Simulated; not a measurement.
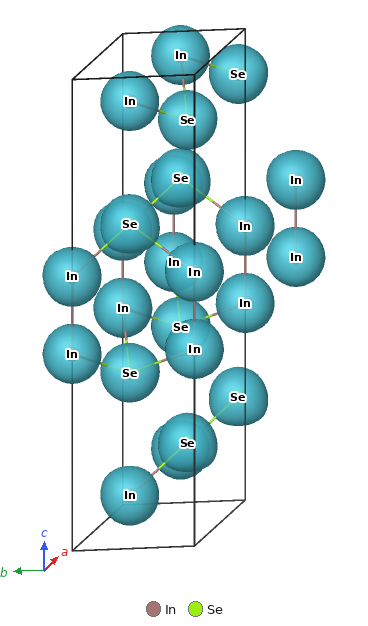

Figure 1: InSe. Isosurface of the valence pseudo-density at 0.6 e/Å³ (cyan), seen at an oblique angle. Sticks mark near contacts.

Space group P-6m2; a structure from a database of computed crystals, not necessarily the ambient phase.

Theory: DFT PBEsol, scalar-relativistic, plane waves, PAW.

In a PAW calculation such maps are meaningful between the atoms, not at the nuclei.

Q: What does this surface tell about the bonding?

A: At this value the density breaks into separate islands; it holds about 75 % of the electrons treated as valence (semicore included). It bridges none of the near contacts. It is pinched off along the sampled In–Se (2.64 Å) and In–In (2.78 Å) contacts. On the grid the lowest density along these lines, outside the cores, is 0.39 e/Å³ (In–Se, 2.64 Å) and 0.34 e/Å³ (In–In, 2.78 Å).

Q: Does the calculation make it a metal, or give it a gap?

A: It is gapped, with a Kohn–Sham gap of 0.37 eV on the k-point mesh (the band edges may lie off the mesh, which would make the gap smaller).

A run of the PBEsol cell relaxation behind this (8 atoms in its input) took 27 s of wall time on 4 threads of Intel Xeon Platinum 8259CL (Skylake/Cascade Lake), with a peak memory of 0.98 GiB. The host was shared with other jobs. The program was a development build.
